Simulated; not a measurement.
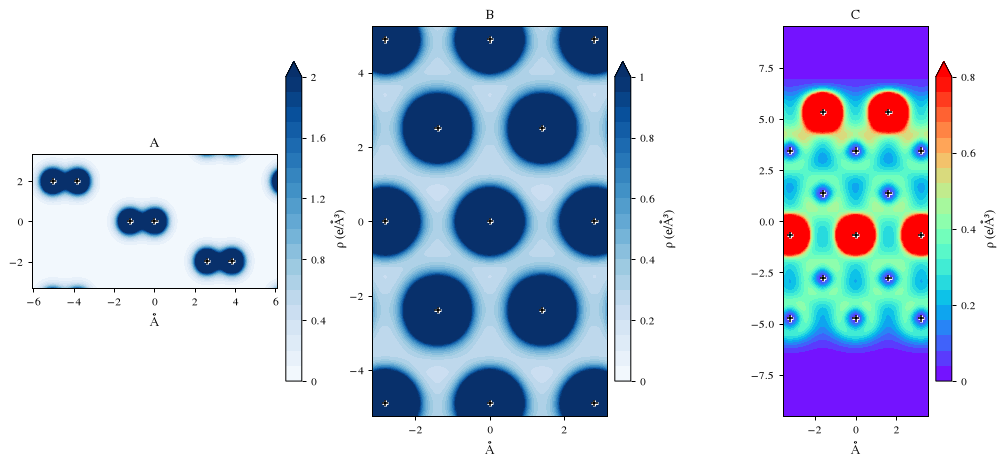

The valence pseudo-density of 3 systems, each on a plane through atoms (crosses mark nuclei in the plane).

These are results of DFT r2SCAN, scalar-relativistic, plane waves, PAW, not measurements.

System 1: Si2W (slab), the (010) plane of the calculation cell, a cut from vacuum to vacuum. 

System 2: NbRh, the (100) plane of the conventional cell. Space group Pmma; computed without spin polarisation.

```
CELL_PARAMETERS angstrom
4.57201 0.00000 0.00000
0.00000 2.81310 0.00000
0.00000 0.00000 4.89067
ATOMIC_POSITIONS crystal
Nb 0.25000 0.00000 0.19931
Nb 0.75000 0.00000 0.80069
Rh 0.25000 0.50000 0.68855
Rh 0.75000 0.50000 0.31145
```

System 3: O, the (110) plane of the conventional cell. Space group R-3m; spin-polarised.

Question: Which map belongs to which system?

Answer: Panel A is system 3, O: the plane holds O. O–O (1.21 Å): ρ at the midpoint is about 3.7 e/Å³. Panel B is system 2, NbRh: the plane holds Nb and Rh. Rh–Rh (2.81 Å): the density is about 0.32 e/Å³ at the midpoint. Panel C is system 1, Si2W: the plane holds Si and W. Si–W (2.46 Å): ρ at the midpoint is about 0.57 e/Å³.

Wall times: r2SCAN cell relaxation (2 runs, 2 to 4 atoms), 2.7 to 5.7 min each on one thread; r2SCAN relaxation (27 atoms), 24 min on 4 threads. They ran on Arm Neoverse V1. This isn't a like-for-like benchmark. The hosts were shared, and the program was a development build.
